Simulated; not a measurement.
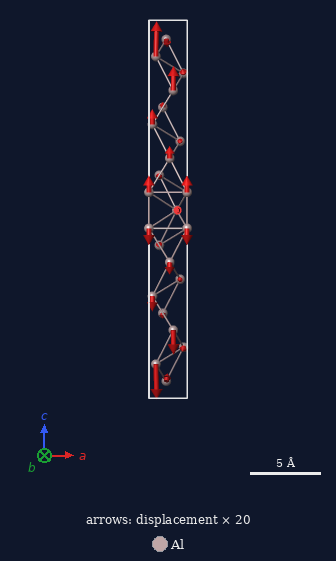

This is a relaxation of an interface cell of composition Al. The starting structure is drawn; red arrows show the displacements (the part carried along by the change of the cell is left out), magnified 20 times.

Style: ball-and-stick. Shown: the cell of the calculation, along the b axis.

Case: symmetric tilt boundary Sigma 11 (3 1 1), mirror on the next plane, shift [0, 0].

The calculation used DFT PBE, scalar-relativistic, plane waves, PAW. Set-up: plane-wave cutoff 420 eV; k-point mesh 12 × 12 × 2; occupations gaussian; smearing width 0.1 eV; no spin polarisation; cell relaxed at fixed a, b, alpha, beta, gamma; force threshold 0.02 eV/Å; at most 60 steps.

### Describe the change and its energy.

Over 2 accepted moves (3 points after the start) the energy falls by 81.9 meV per cell of the calculation. The largest force component goes from 0.49 to 0.017 eV/Å. Pressure: −0.51 GPa at the start and −0.25 GPa at the end. At 1 point the geometry stayed and the basis and grid were re-selected for the new cell (energy shift of 0.9 meV per cell of the calculation at most each time). The largest moves relative to the cell, 0.13 Å, are those of Al atoms. Cell: a unchanged at 2.858 Å, b unchanged at 4.950 Å, c 27.108 → 26.931 Å (−0.7 %). Volume −0.7 %. Near-neighbour distances that change, for instance: Al–Al 2.590 → 2.694 Å, Al–Al 2.858 → 2.788 Å, Al–Al 2.858 → 2.926 Å, Al–Al 2.891 → 2.938 Å. Cost: 71 s on 4 threads of AMD EPYC 9R45 96-Core Processor (Zen 5) (shared host), peak memory 1.7 GiB.
